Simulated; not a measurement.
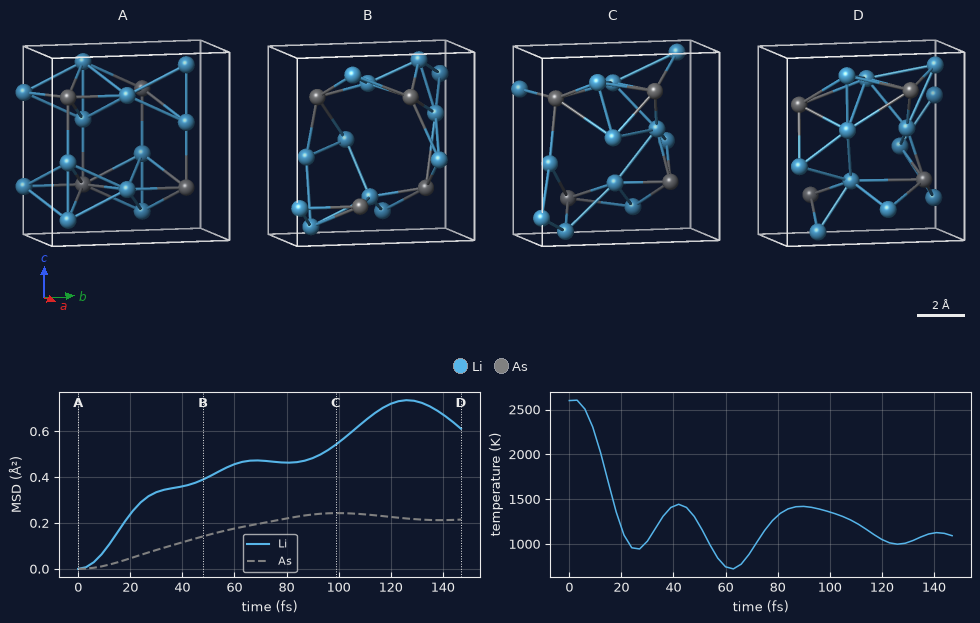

First-principles dynamics of a 16-atom cell of Li₃As (set up in P6_3/mmc), 147 fs long. Frames (A at 0 fs, B at 48 fs, C at 99 fs, D at 147 fs) and the history of the run. The picture is a ball-and-stick view of the simulation cell, seen slightly off an axis. Atoms that leave the cell re-enter on the other side. Bonds to atoms that aren't drawn are left out.

The calculation used DFT PBE, scalar-relativistic, plane waves, PAW. Settings: plane-wave cutoff 420 eV; k-point mesh 2 × 2 × 2; Fermi-Dirac smearing 0.224 eV; volume 1.1 times that of the reference crystal; constant energy (NVE); velocities drawn for 2600 K; time step 3 fs.

Input file:
```yaml
crystal:
  lattice:
    - [-2.264305663, -3.9218924522, 0.0]
    - [-6.792916989, 3.9218924522, 0.0]
    - [0.0, 0.0, -8.0621077017]
  atoms:
    - { symbol: Li, position: [0.5, 0.5, 0.75] }
    - { symbol: Li, position: [0.0, 0.0, 0.75] }
    - { symbol: Li, position: [0.5, 0.5, 0.25] }
    - { symbol: Li, position: [0.0, 0.0, 0.25] }
    - { symbol: Li, position: [0.0, 0.6666666667, 0.403] }
    - { symbol: Li, position: [0.5, 0.1666666667, 0.403] }
    - { symbol: Li, position: [0.0, 0.3333333333, 0.903] }
    - { symbol: Li, position: [0.5, 0.8333333333, 0.903] }
    - { symbol: Li, position: [0.0, 0.6666666667, 0.097] }
    - { symbol: Li, position: [0.5, 0.1666666667, 0.097] }
    - { symbol: Li, position: [0.0, 0.3333333333, 0.597] }
    - { symbol: Li, position: [0.5, 0.8333333333, 0.597] }
    - { symbol: As, position: [0.0, 0.6666666667, 0.75] }
    - { symbol: As, position: [0.5, 0.1666666667, 0.75] }
    - { symbol: As, position: [0.0, 0.3333333333, 0.25] }
    - { symbol: As, position: [0.5, 0.8333333333, 0.25] }
basis:
  ecutwfc: 420
kpoints:
  mp_grid: { grid: [2, 2, 2], shift: [0.5, 0.5, 0.5] }
hamiltonian:
  xc: pbe
scf:
  occupations: { method: fermi_dirac, width: 0.2241 }
  lower_state_search: "off"
  convergence: { dr2_threshold: 1.0e-07 }
output:
  forces: true
  stress: true
md:
  timestep: 3.0
  n_steps: 49
  ensemble: nve
  temperature: 2600.0
  initial_velocities: maxwell_boltzmann
  seed: 69389
```

Run as
```bash
dft run input.yaml --threads 4 --pin off --max-ram 5120MiB --backend cpu --events-out ev --progress --plain --runs-dir out
```

Q: What happens in this trajectory?

A: The mean temperature in the second half is 1208 K (standard deviation 144 K). The potential energy is still drifting at the end, so the run hasn't reached equilibrium. The potential energy in the second half lies on average 170 meV per atom above the first frame. The mean pressure there is 0.3 GPa. In the second half of the run the atoms are, in the root-mean-square, this far from where they began (common drift taken out): Li 0.78 Å, As 0.48 Å. The run lasts only 147 fs, too short to tell vibration from diffusion. The time step of 3 fs is long for the fastest vibrations here (lightest element lithium).

The PBE dynamics run behind this (16 atoms in its input) took 1.7 min (wall time) on 4 threads of AMD EPYC 7R43 (Zen 3), with a peak memory of 0.75 GiB. The host was shared with other jobs. The program was a development build.
